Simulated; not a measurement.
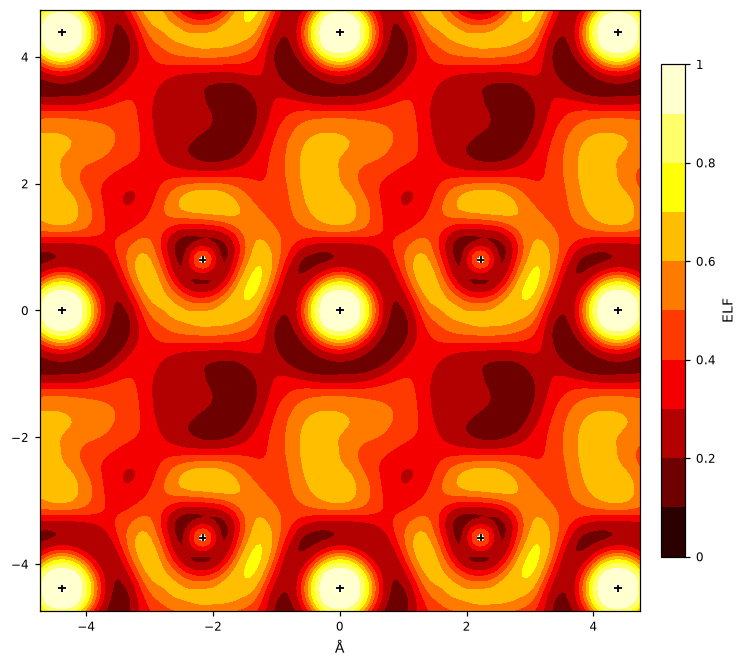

The ELF on a plane through atoms (crosses mark nuclei in the plane).

The calculation used DFT PBEsol, scalar-relativistic, plane waves, PAW.

Candidates:
A. CoSi, a = 4.39 Å, b = 4.39 Å, c = 4.39 Å, α = 90.00°, β = 90.00°, γ = 90.00°. Space group P2₁3; not relaxed (largest force 1.2 eV/Å); computed without spin polarisation.
B. ZrO2, a = 6.73 Å, b = 7.31 Å, c = 7.31 Å, α = 90.92°, β = 116.26°, γ = 116.26°. Space group P2₁/c; a cell that goes back to a database of computed crystals (as listed there, or changed since), not necessarily the ambient phase.
C. In3GaN4, a = 3.45 Å, b = 3.45 Å, c = 11.23 Å, α = 90.00°, β = 90.00°, γ = 120.00°. Space group P3m1; a cell that goes back to a database of computed crystals (as listed there, or changed since), not necessarily the ambient phase.

### Which system is this?

Candidate A: CoSi on the (010) plane of the conventional cell, which holds Co and Si. Co–Si (2.31 Å): the ELF peaks at about 0.70 between the atoms. Co–Si (2.36 Å): the ELF peaks at about 0.65 in the valence shell of Si, 0.9 Å from its nucleus, and is about 0.45 at the midpoint.

Wall-clock times: PBEsol single point (2 runs, 8 to 24 atoms), 2.7 to 22 s each on 2 to 4 threads of Arm Neoverse V2; PBEsol cell relaxation (8 atoms), 2 min on 2 threads of Intel Xeon Platinum 8488C (Sapphire Rapids). This isn't a like-for-like benchmark. The hosts were shared, so the times are rough. The program was a development build.
